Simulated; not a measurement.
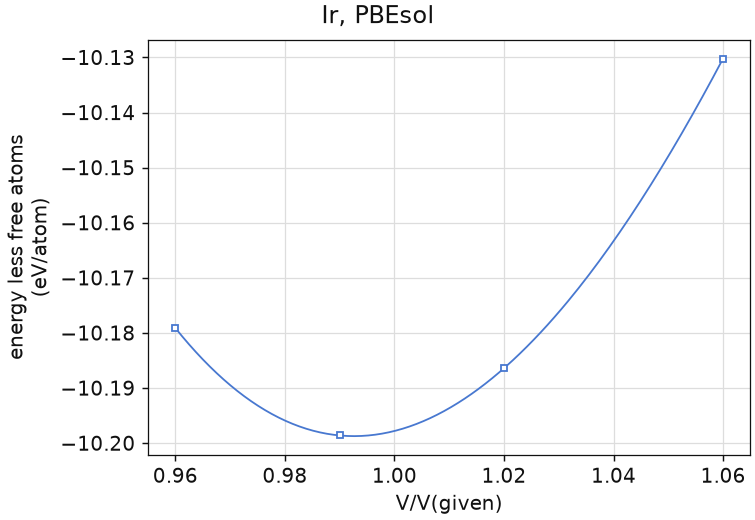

The plot gives the computed energy less free atoms against V/V(given) for Ir, space group Fm-3m (No. 225).

Structure:
```yaml
crystal:
  lattice:
    - [0.00000, 1.91970, 1.91970]
    - [1.91970, 0.00000, 1.91970]
    - [1.91970, 1.91970, 0.00000]
  atoms:
    - { symbol: Ir, position: [0.00000, 0.00000, 0.00000] }
```

How it was computed, with an electronic-structure code: periodic Kohn-Sham DFT of a crystal at fixed atoms, scaled to the stated factor times the given cell; pressure positive in compression, energy less spherical unpolarised free atoms. Level: PBEsol.

- method: all-electron LAPW
- relativity: scalar
- k mesh: 15×15×15
- occupations: Fermi–Dirac
- smearing width: 0.05 eV
- basis error target: 0.5 (meV/atom)
- nucleus: Gaussian

V(given) is 14.15 Å³/atom.

From this curve and the settings, what does the calculation give for the pressure at the same points?

The pressure falls from 14.0 GPa at V/V(given) 0.96 to −21.5 GPa at 1.06, and changes sign near 0.99.

```csv
V/V(given),pressure (GPa)
0.96,14.0
0.99,1.0
1.02,-9.8
1.06,-21.5
```

Limits of the calculation: no spin-orbit coupling on heavy atoms.

Run times: 4 timed runs behind this needed 19 to 22 s of wall time each, on one thread of Arm Neoverse V1. Launch command: `dft run input.yaml --threads 1 --pin off --max-ram 3072MiB --backend cpu --events-out ev --progress --plain --runs-dir out`. The hosts were shared, so the times are rough. The program was a development build.
